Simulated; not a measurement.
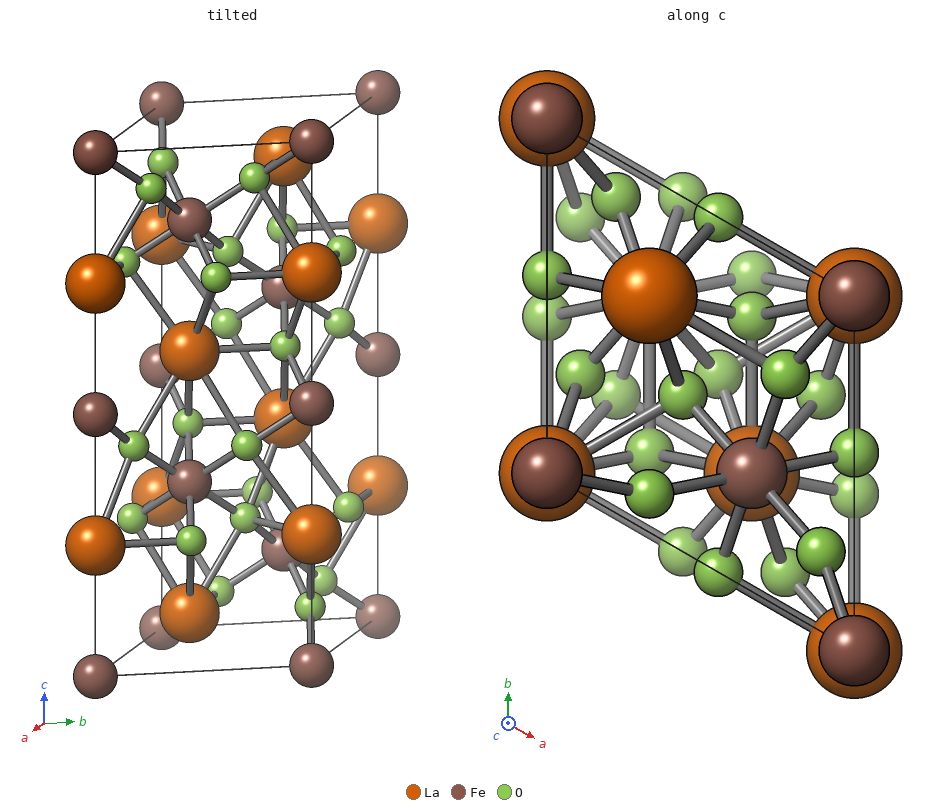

This ball-and-stick model is shown slightly off an axis and along the c axis. The parallelepiped is the conventional unit cell. Cell: a = 5.56 Å, b = 5.56 Å, c = 13.53 Å, α = 90.00°, β = 90.00°, γ = 120.00°.

Where the cell comes from: a measured structure from the Crystallography Open Database, scaled to 96.6 % of the listed volume. No relaxation was applied. It was run through an electronic-structure code as a DFT input.

### Describe the arrangement of the atoms.

Chemical formula LaFeO3. The lattice is rhombohedral (trigonal R) and the space group R-3c (No. 167). Atoms per cell: 30 (6 La, 6 Fe, 18 O). Neighbours within bonding distance: La 9, Fe 6 and O 5.

Theory: DFT, PAW plane waves, PBE+U. Numerical settings: a basis cut at 420 eV, k-points about 0.38 Å⁻¹ apart, Methfessel-Paxton smearing of 0.034 eV, U_eff = 1.46 eV on Fe d, collinear spins.

### Which atoms carry magnetic moments in this run, and how do they order?

The state reached is antiferromagnetic. Sizes: Fe 3.7 μB; net moment 0.0 μB in the run's cell of 20 atoms.

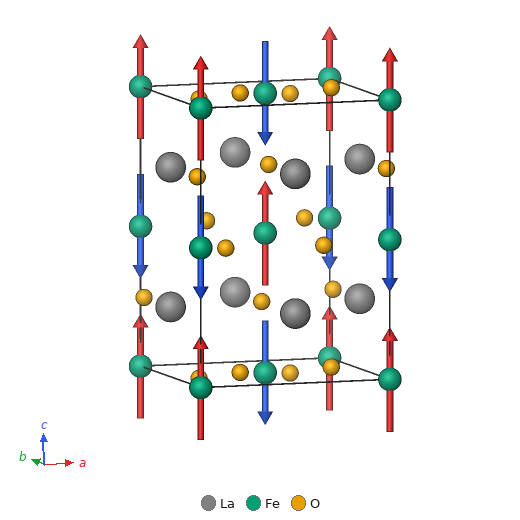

Site moments above 0.25 μB as arrows, small induced ones on non-metal atoms left out (red along the largest or up, blue against, purple across). The run's cell of 20 atoms is drawn in a reduced setting, so axes and origin can differ from the first picture.

### Metal or not?

A semiconductor at this level, with a gap of 1.41 eV on the k-mesh.

### How charged are the atoms, by the Bader scheme?

La +2.09 e; Fe +1.72 e; O -1.27 e.

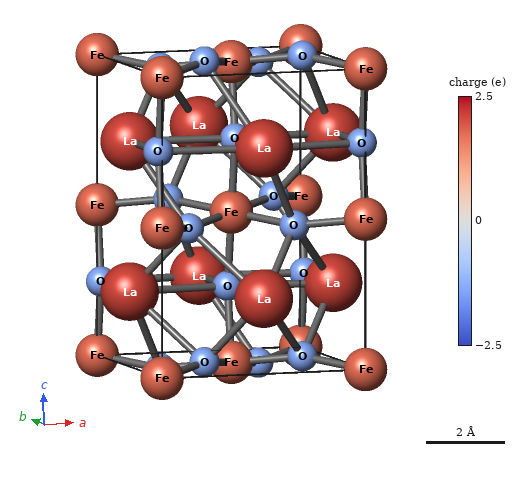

The atoms coloured by those charges. The run's cell of 20 atoms is drawn in a reduced setting, so axes and origin can differ from the first picture.

### Is the structure relaxed at this level of theory?

No. The largest force is 0.33 eV/Å, on O. The pressure is 3.1 GPa, so the cell would expand.

The run behind this (20 atoms in its input) took 70 s (wall time) on 4 threads (processor not recorded). The program was a development build.
